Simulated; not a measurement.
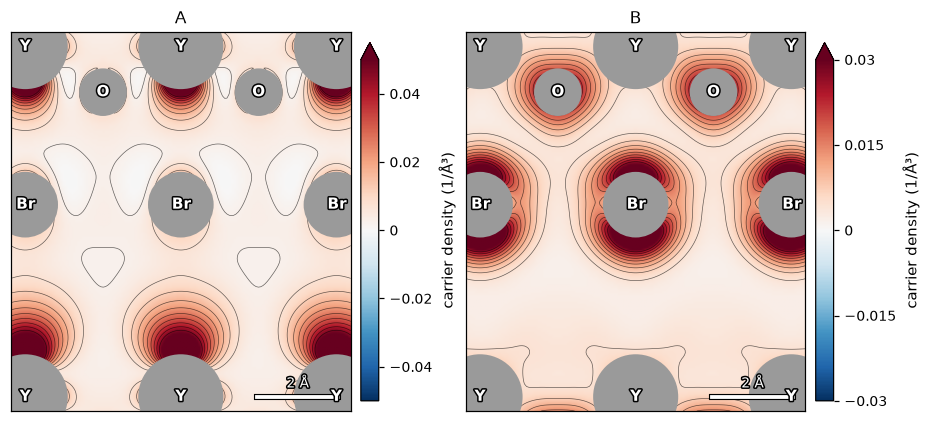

YBrO, doped once with holes and once with electrons (0.25 e in the calculation's cell of 6 atoms, uniform background, atoms fixed). Each panel shows the carrier's density (positive where it sits) on the (010) plane of the conventional cell; grey discs cover the cores. Cores are masked to 1.0 Å (Y), 0.8 Å (Br) and 0.6 Å (O).

Space group P4/nmm. The cell comes from a database of computed structures, not from a measurement.

Method: DFT PBE, scalar-relativistic, plane waves, PAW.

> Which panel shows the hole and which the electron?

A is the electron: outside the cores it is densest at the edge of the masked core of Y; it divides as Br about 50 %, Y about 35 % and O about 10 %. B is the hole: outside the cores it is densest at the edge of the masked core of Br; it divides as Br about 65 %, O about 20 % and Y about 15 %. Shares are sums over atomic cells sized by the Bader volumes, which fill 20 % (Y), 60 % (Br) and 20 % (O) of the cell, so only an excess over these marks a preference; they are shares of the net change, screening included, and the band-edge orbitals themselves can be more concentrated.

Run times: 66 s (electron) and 63 s (hole), on 2 threads of AMD EPYC (Zen 3) (shared host).
